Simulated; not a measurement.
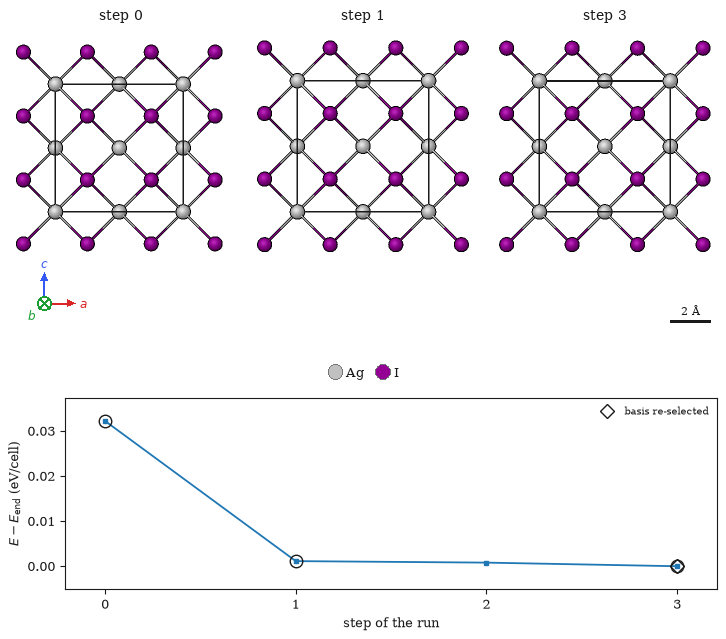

Frames of a relaxation of crystalline AgI (set up in F-43m), marked on the history of the run. The picture is a ball-and-stick view of the conventional cell (4 times the calculation's cell), seen along the b axis. Lengths and directions refer to the drawn axes.

The calculation used DFT PBE, scalar-relativistic, plane waves, PAW.

The input:
```yaml
crystal:
  lattice:
    - [0.0, 3.2365, 3.2365]
    - [3.2365, 0.0, 3.2365]
    - [3.2365, 3.2365, 0.0]
  atoms:
    - { symbol: Ag, position: [0.0, 0.0, 0.0] }
    - { symbol: I, position: [0.75, 0.75, 0.75] }
basis:
  ecutwfc: 420
kpoints:
  mp_grid: { grid: [8, 8, 8] }
hamiltonian:
  xc: pbe
scf:
  occupations: { method: gaussian, width: 0.02 }
output:
  forces: true
  stress: true
  eigenvalues: true
  write_density: true
  write_potential: true
  elf: true
  volumetric_format: npy
relax:
  adjacent_minimum: "off"
  f_tol: 0.005
  max_steps: 80
  cell: { stress_tol: 0.05 }
```

Command:
```bash
dft run input.yaml --threads 1 --pin off --max-ram 1228MiB --backend cpu --events-out ev --progress --plain --runs-dir out
```

Q: Describe the path.

A: No atom moves by more than 0.005 Å relative to the cell. The drawn cell changes as follows: a = b = c 6.473 → 6.631 Å (+2.4 %); the volume changes by +7.5 %. Some distances before and after: Ag1–I2 2.803 → 2.871 Å. The space group stays F-43m (No. 216). The energy falls by 32.2 meV per cell of the calculation in 2 accepted moves (3 points after the start). All forces vanish by symmetry, so only the cell relaxes. The pressure goes from 2.23 to −0.04 GPa. The SCF was repeated once at an unchanged geometry on a basis and grid sized afresh for the cell, which shifted the energy by 0.8 meV per cell of the calculation at most. Energy changes below include the shifts from bases selected anew. From step 0 to 1: volume +8.1 %, energy −31.1 meV per cell of the calculation. From step 1 to 3: volume −0.6 %, energy −1.1 meV per cell of the calculation.

| step | E − E(0), meV/atom | pressure, GPa | volume, Å³/atom | note |
| --- | --- | --- | --- | --- |
| 0 | 0.00 | 2.23 | 33.902 |  |
| 1 | -15.54 | -0.17 | 36.657 |  |
| 2 | -15.71 | -0.02 | 36.447 |  |
| 3 | -16.11 | -0.04 | 36.447 | same geometry, new basis |
